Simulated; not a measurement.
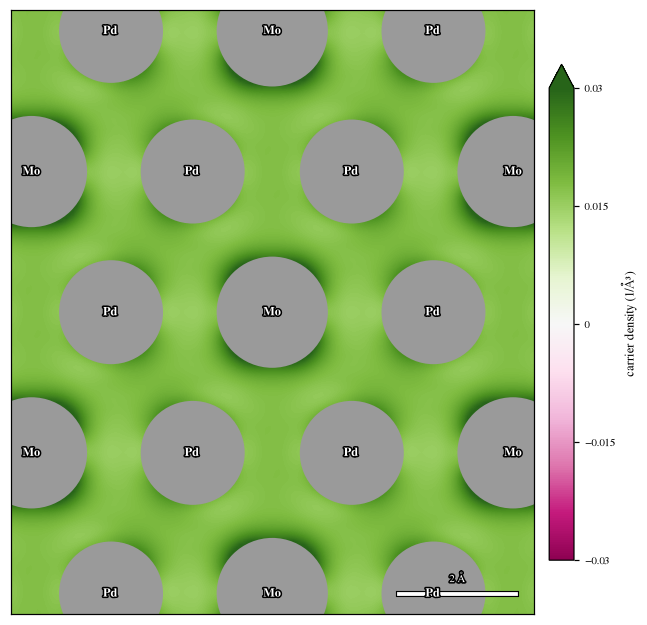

The picture shows: MoPd$_{2}$. Where the extra electron sits when 0.5 electron is added to the 3-atom cell of the calculation (uniform compensating background, atoms fixed); the change of density for each carrier, counted positive where the carrier is: a map on the (110) plane of the conventional cell, with grey discs over the atomic cores. Cores are masked to 1.0 Å (Mo) and 0.9 Å (Pd).

Space group Immm; the calculation finds a residual pressure of about 4 GPa at this fixed cell. The cell comes from a database of computed structures, not from a measurement.

Method: DFT PBE, scalar-relativistic, plane waves, PAW.

Core electrons are frozen (PAW), so the fields are smoothed inside the atomic spheres.

Describe the change of density.

The added electron is spread through the whole cell, and no element is preferred much beyond its share of the volume; the electrons' screening of the uniform background evens it out. Over the whole cell, outside the cores, it is densest at the edge of the masked core of Mo. The counter-flow of charge adds up to under 0.1 e for each carrier. These are shares of the net change, screening included; the states that take the carrier can be more concentrated. This is very heavy doping, far beyond the dilute limit.

Run times: 43 s (electron) and 48 s (base cell), on 1 thread of Arm Neoverse V1, with other jobs on the host.
